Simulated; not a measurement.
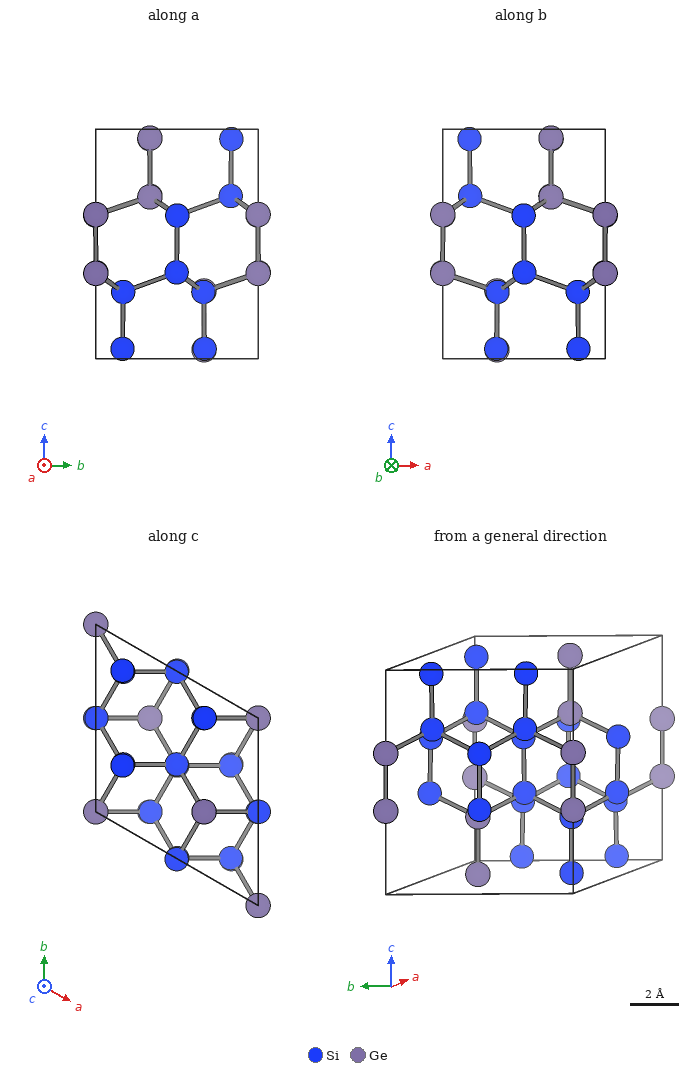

Ball-and-stick representation of a periodic structure, projected along the a axis, along the b axis, along the c axis and from a general direction. The conventional unit cell is outlined; an atom on or near a face, edge or corner is repeated at each equivalent position.

Pairs joined by sticks: Ge–Ge up to 2.54 Å, Ge–Si up to 3.00 Å, Si–Si up to 2.58 Å (cut-off distances).

Q: Find the formula by counting the atoms in the cell.

A: Si3Ge. The cell holds 18 Si, 6 Ge, counting shared atoms by their share.

Q: What are the crystal system and the lattice centring?

A: Rhombohedral (trigonal R) lattice; the crystal system is trigonal.

Q: Describe the connectivity.

A: The bonds build a three-dimensional framework.

Provenance: a structure listed in the Materials Project, with elements exchanged, so it need not be a known form of the compound. Earlier steps of the study may have refined or changed the cell and positions. It was run through an electronic-structure code as a DFT input.

Run time: the run behind this (8 atoms in its input, 3 SCF iterations) took 17 s of wall time on one thread of AMD EPYC 9R45 (Zen 5), with a peak memory of 0.49 GiB. The host was shared, and the program was a development build.
